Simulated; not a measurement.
## What a change does: single-point calculation on ZrO2

System: ZrO2 (6 atoms in the cell).
Method of the first run: Kohn-Sham DFT of a periodic cell, PBE, built-in PAW, no spin polarisation.

The structure derives from an entry of the Crystallography Open Database. Text and figures count atoms from 1; the logs count them from 0 in places.

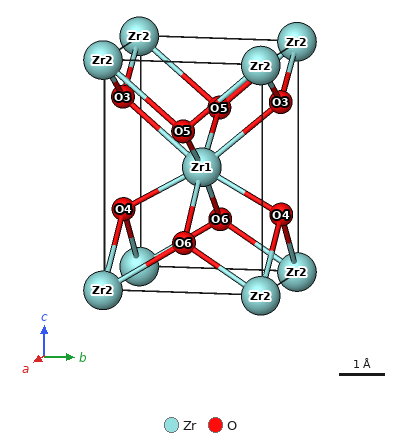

**Figure 1.** The structure (ball-and-stick view of the cell of the calculation, seen slightly off an axis; atoms are numbered from 1 in the order of the input).

## The input, the first run
```yaml
crystal:
  lattice:
    - [3.5961, 0.0, 0.0]
    - [0.0, 3.5961, 0.0]
    - [0.0, 0.0, 5.177]
  atoms:
    - { symbol: Zr, position: [0.500196, 0.502295, 0.491486] }
    - { symbol: Zr, position: [-0.001972, -0.009643, -0.003568] }
    - { symbol: O, position: [0.495197, 0.001476, 0.785973] }
    - { symbol: O, position: [0.493453, 0.004605, 0.297679] }
    - { symbol: O, position: [-0.007349, 0.497117, 0.698285] }
    - { symbol: O, position: [-0.013949, 0.501417, 0.212755] }
hamiltonian:
  xc: pbe
  pseudopotentials: { kind: paw }
kpoints:
  mp_grid: { grid: [7, 7, 5] }
scf:
  occupations: { method: fermi_dirac, width: 0.05 }
output:
  forces: true
  stress: true
  eigenvalues: true
```

Command:
```bash
dft run input.yaml --threads 2 --pin off --max-ram 5120MiB --backend cpu --events-out ev --progress --plain --runs-dir out
```

Hardware: 2 threads of Arm Neoverse V1, 24 GiB of memory available, shared host.

## Output, shortened to warnings, some set-up lines, iterations and results (the first run)
```
Basis set: ecut = 420 eV, 1297 PW (Γ), exchange–correlation on 50×50×72 points (8 copies of the dense FFT grid, shifted against one another)
Symmetry: 1 space group operations
k-points: 123 of 245 (time reversal used)
Initial density: superposition of atomic densities (neutral atoms: chi_scale 0, normalization atom), corrected by the library's trained network
[...]
SCF iter   1: F=—  HF=-10647.714561 eV  |F-HF|=—  |Δ(HF+E_count)|=         —  Δρ=3.26e-3  dr2=1.83e-3  ethr=1.77e-3  ⟨swp⟩=4.9  Hψ=15223  notcnv=0
SCF iter   2: F=—  HF=-10647.714270 eV  |F-HF|=—  |Δ(HF+E_count)|=   2.91e-4  Δρ=1.66e-3  dr2=4.42e-4  ethr=3.82e-6  ⟨swp⟩=2.3  Hψ=7217  notcnv=0
SCF iter   3: F=—  HF=-10647.714499 eV  |F-HF|=—  |Δ(HF+E_count)|=   2.29e-4  Δρ=5.83e-4  dr2=1.58e-4  ethr=9.21e-7  ⟨swp⟩=2.0  Hψ=5412  notcnv=0
SCF iter   4: F=—  HF=-10647.714486 eV  |F-HF|=—  |Δ(HF+E_count)|=   1.25e-5  Δρ=9.63e-5  dr2=3.02e-6  ethr=3.29e-7  ⟨swp⟩=2.0  Hψ=5258  notcnv=0
SCF iter   5: F=—  HF=-10647.714583 eV  |F-HF|=—  |Δ(HF+E_count)|=   9.66e-5  Δρ=4.20e-5  dr2=9.24e-7  ethr=6.28e-9  ⟨swp⟩=2.0  Hψ=5512  notcnv=0
SCF iter   6: F=-10647.714583 eV  HF=-10647.714583 eV  |F-HF|=8.62e-9  |Δ(HF+E_count)|=   4.60e-8  Δρ=1.41e-5  dr2=9.29e-8  ethr=2.08e-10  ⟨swp⟩=6.0  Hψ=16554  notcnv=0
SCF 1 converged in 6 iterations: F = -10647.714583 eV  dr2 = 9.29e-8
SCF converged after 6 iterations
Free energy (F): -10647.714583 eV
Harris-Foulkes:  -10647.714583 eV  (|F-HF|=8.62e-9)
Internal energy: -10647.714583 eV  (E = F + TS)
E sigma→0 (E₀):  -10647.714583 eV
Fermi energy:    13.420996 eV
--- Per-component energies (eV) ---
  E_band       = -135.690928
  E_kinetic    = 1376.340422
  E_local      = -2327.370236  (includes V_loc(G=0)·N_el)
  E_nonlocal   = 342.901000
  E_hartree    = 769.270224
  E_xc         = -624.110177
  E_vxc        = -765.912585  (∫ρ·V_xc dr)
  E_paw        = -6537.937918  (= ΣΔE_a)
  E_vpaw       = -300.200653  (= ΣTr[D̂ρ^β])
  E_aug_tail   = 0.010018  (compensation charges beyond the density's cutoff)
  E_ewald      = -3646.817917
  E_smearing   = -0.000000  (= −TS)
  E_closure    = -0.000000  (closes the sum)
  Σ components = -10647.714583   (vs F -10647.714583, Δ=0.00e0)
--- Forces (eV/Å), atoms counted from 1 ---
  atom   1  Zr    -0.19486923     0.04384147     0.72926569
  atom   2  Zr    -0.10824940     0.28633761    -0.28194319
  atom   3  O     -0.01210859    -0.13762863     0.85606221
  atom   4  O     -0.15378807    -0.22723960    -0.85229472
  atom   5  O      0.24685203     0.16808921     0.61375998
  atom   6  O      0.22215217    -0.13338408    -1.06483866
  max |Σ_I F_I| component: 1.60e-5 eV/Å
--- Stress (GPa, compression-positive) ---
        4.187566       0.022396       0.021707
        0.022396       5.625144      -0.752169
        0.021707      -0.752169       4.885657
  P = ⅓ Tr σ = 4.8995 GPa (48.995 kbar)
```

The input of the second run differs as follows (lines with − go, lines with + come):
```diff
-    - { symbol: Zr, position: [0.500196, 0.502295, 0.491486] }
-    - { symbol: Zr, position: [-0.001972, -0.009643, -0.003568] }
-    - { symbol: O, position: [0.495197, 0.001476, 0.785973] }
-    - { symbol: O, position: [0.493453, 0.004605, 0.297679] }
-    - { symbol: O, position: [-0.007349, 0.497117, 0.698285] }
-    - { symbol: O, position: [-0.013949, 0.501417, 0.212755] }
+    - { symbol: Zr, position: [0.5, 0.5, 0.5] }
+    - { symbol: Zr, position: [0.0, 0.0, 0.0] }
+    - { symbol: O, position: [0.5, 0.0, 0.797] }
+    - { symbol: O, position: [0.5, 0.0, 0.297] }
+    - { symbol: O, position: [0.0, 0.5, 0.703] }
+    - { symbol: O, position: [0.0, 0.5, 0.203] }
+  write_density: true
+  write_potential: true
+  elf: true
+  volumetric_format: npy
```

How does the second run compare with the first run?

With the same functional and potentials, the second run lies 14.9 meV per atom lower. The gap on the mesh goes from 3.93 to 4.02 eV. The pressure goes from 4.90 to 5.28 GPa. The largest force goes from 1.096 to 0.041 eV/Å. The number of SCF iterations is the same. The irreducible k-points go from 123 to 30. On the same kind of shared host the second run took about 0.22 times as long.

## Output, shortened to warnings, some set-up lines, iterations and results (the second run)
```
Basis set: ecut = 420 eV, 1297 PW (Γ), exchange–correlation on 50×50×72 points (8 copies of the dense FFT grid, shifted against one another)
Symmetry: 16 space group operations
k-points: 30 of 245
Initial density: superposition of atomic densities (neutral atoms: chi_scale 0, normalization atom), corrected by the library's trained network
[...]
SCF iter   1: F=—  HF=-10647.804210 eV  |F-HF|=—  |Δ(HF+E_count)|=         —  Δρ=3.24e-3  dr2=1.54e-3  ethr=1.77e-3  ⟨swp⟩=5.1  Hψ=3719  notcnv=0
SCF iter   2: F=—  HF=-10647.804002 eV  |F-HF|=—  |Δ(HF+E_count)|=   2.08e-4  Δρ=1.65e-3  dr2=4.17e-4  ethr=3.22e-6  ⟨swp⟩=2.4  Hψ=1713  notcnv=0
SCF iter   3: F=—  HF=-10647.804238 eV  |F-HF|=—  |Δ(HF+E_count)|=   2.36e-4  Δρ=3.14e-4  dr2=4.09e-5  ethr=8.69e-7  ⟨swp⟩=2.0  Hψ=1320  notcnv=0
SCF iter   4: F=—  HF=-10647.804266 eV  |F-HF|=—  |Δ(HF+E_count)|=   2.75e-5  Δρ=8.07e-5  dr2=2.21e-6  ethr=8.52e-8  ⟨swp⟩=2.0  Hψ=1320  notcnv=0
SCF iter   5: F=-10647.804268 eV  HF=-10647.804268 eV  |F-HF|=7.04e-8  |Δ(HF+E_count)|=   1.93e-6  Δρ=1.68e-5  dr2=8.25e-8  ethr=4.61e-9  ⟨swp⟩=2.6  Hψ=1521  notcnv=0
SCF iter   6: F=-10647.804268 eV  HF=-10647.804268 eV  |F-HF|=1.06e-8  |Δ(HF+E_count)|=   7.45e-8  Δρ=5.73e-6  dr2=1.09e-8  ethr=1.72e-10  ⟨swp⟩=8.6  Hψ=5946  notcnv=0
SCF 1 converged in 6 iterations: F = -10647.804268 eV  dr2 = 1.09e-8
SCF converged after 6 iterations
Free energy (F): -10647.804268 eV
Harris-Foulkes:  -10647.804268 eV  (|F-HF|=1.06e-8)
Internal energy: -10647.804268 eV  (E = F + TS)
E sigma→0 (E₀):  -10647.804268 eV
Fermi energy:    13.399272 eV
--- Per-component energies (eV) ---
  E_band       = -136.133550
  E_kinetic    = 1376.648537
  E_local      = -2327.262335  (includes V_loc(G=0)·N_el)
  E_nonlocal   = 342.948482
  E_hartree    = 768.889826
  E_xc         = -624.170085
  E_vxc        = -765.989190  (∫ρ·V_xc dr)
  E_paw        = -6537.998346  (= ΣΔE_a)
  E_vpaw       = -300.270166  (= ΣTr[D̂ρ^β])
  E_aug_tail   = 0.010059  (compensation charges beyond the density's cutoff)
  E_ewald      = -3646.870405
  E_smearing   = -0.000000  (= −TS)
  E_closure    = 0.000000  (closes the sum)
  Σ components = -10647.804268   (vs F -10647.804268, Δ=0.00e0)
--- Forces (eV/Å), atoms counted from 1 ---
  atom   1  Zr     0.00000000     0.00000000     0.00000000
  atom   2  Zr     0.00000000     0.00000000     0.00000000
  atom   3  O      0.00000000     0.00000000     0.04082226
  atom   4  O      0.00000000     0.00000000     0.04082226
  atom   5  O      0.00000000     0.00000000    -0.04082226
  atom   6  O      0.00000000     0.00000000    -0.04082226
  max |Σ_I F_I| component: 6.94e-18 eV/Å
--- Stress (GPa, compression-positive) ---
        4.961967       0.000000       0.000000
        0.000000       4.961967       0.000000
        0.000000       0.000000       5.904183
  P = ⅓ Tr σ = 5.2760 GPa (52.760 kbar)
```

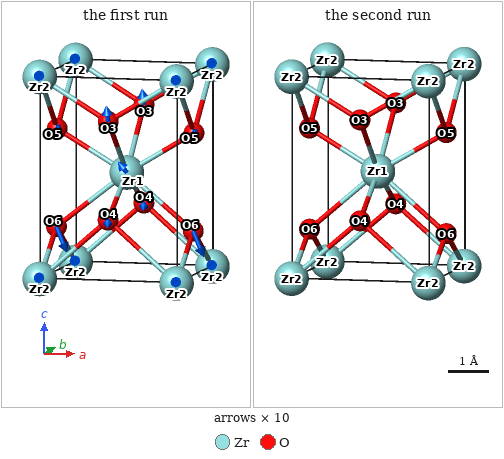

**Figure 2.** The two input geometries at one scale (ball-and-stick view of the cell of the calculation, seen slightly off an axis). The blue arrows on the first give the shifts of the atoms relative to the cell, with their mean removed, magnified 10 times. The largest move is that of O6, 0.072 Å. By element the largest moves are O 0.072 Å, Zr 0.037 Å. (The mean shift of all atoms is removed.) The cell stays as it was. Among the contacts that change: Zr1–O6 2.266 → 2.366 Å, Zr2–O6 2.153 → 2.083 Å, Zr1–O5 2.116 → 2.083 Å, Zr1–O4 2.052 → 2.083 Å.

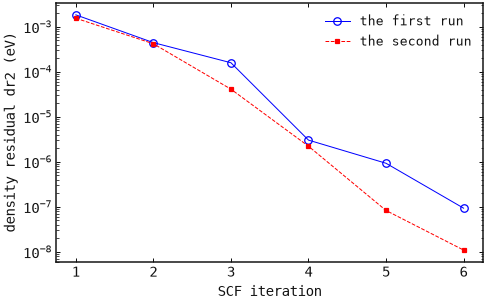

**Figure 3.** Convergence of the two runs: density residual dr2 against the SCF iteration. The first run takes 6 iterations in all, and the second run takes 6.

## The two runs side by side

| quantity | the first run | the second run |
| --- | --- | --- |
| outcome | converged | converged |
| free energy per atom (eV) | −1774.6191 | −1774.6340 |
| gap on the mesh (eV) | 3.93 | 4.02 |
| pressure (GPa) | 4.90 | 5.28 |
| largest force (eV/Å) | 1.096 | 0.041 |
| SCF iterations | 6 | 6 |
| irreducible k-points | 123 | 30 |
| plane waves at Γ | 1297 | 1297 |
| wall time (shared host) | 11 s | 2.3 s |

For the second run: The cell is under a pressure of 5.3 GPa at this level, so it is not at its volume of zero pressure.
